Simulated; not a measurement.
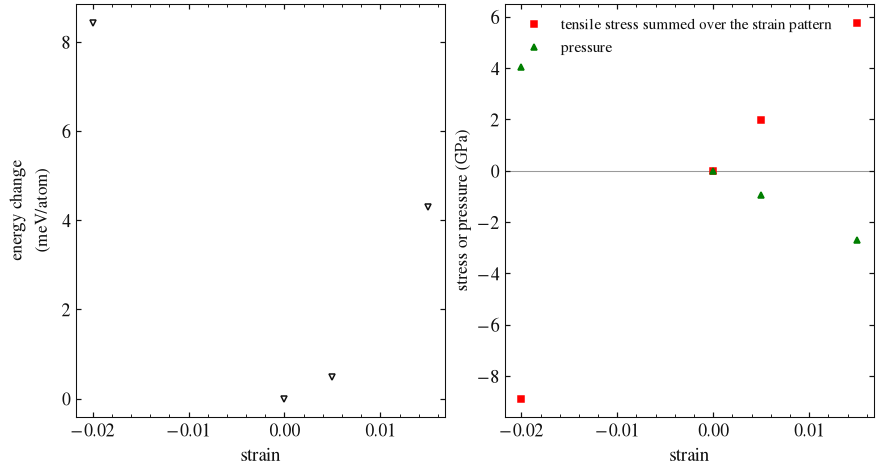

The figure shows the energy change, tensile stress summed over the strain pattern and pressure against strain for NbP₂, space group C2/m (No. 12).

Structure:
```xyz
6
Lattice="4.4090 -1.6202 0.0091 4.4090 1.6202 0.0091 -3.6397 0.0000 6.5518" Properties=species:S:1:pos:R:3 pbc="T T T"
Nb    4.5022    0.0000    5.2564
Nb    0.6762    0.0000    1.3136
P     1.9955    0.0000    5.8986
P     3.1829    0.0000    0.6714
P    -0.7292    0.0000    3.4481
P     5.9076    0.0000    3.1219
```

Calculation: homogeneous strain of a crystal along one Voigt pattern with engineering shear, fractional coordinates fixed, by plane-wave density functional theory with PAW datasets, free energies less that of the undisturbed cell, pressure positive in compression; scalar-relativistic. Level: PBEsol, no spin polarisation.

wave cutoff 420 eV; k mesh 16×16×8; occupations Gaussian; smearing width 0.15 eV; k shift (0, 0, 0) (mesh steps); start relaxed; strain pattern (1, 0, 0, 0, 0, 0) (xx yy zz yz xz xy with engineering shear).

The point at strain −0.010 is left out of the plot. What does the calculation give there?

```tsv
strain	energy change (meV/atom)	tensile stress summed over the strain pattern (GPa)	pressure (GPa)
-0.010	2.06	-4.3	1.950
```

Cost: 5 of the runs behind this (PBEsol single point; inputs of 6 atoms) needed 32 to 74 s of wall time each (median 55 s), on 1 to 2 threads of Arm Neoverse V2. Launch command of the longest: `dft run input.yaml --threads 1 --pin off --max-ram 2560MiB --backend cpu --events-out ev --progress --plain --runs-dir out`. The hosts were shared, and the program was a development build.
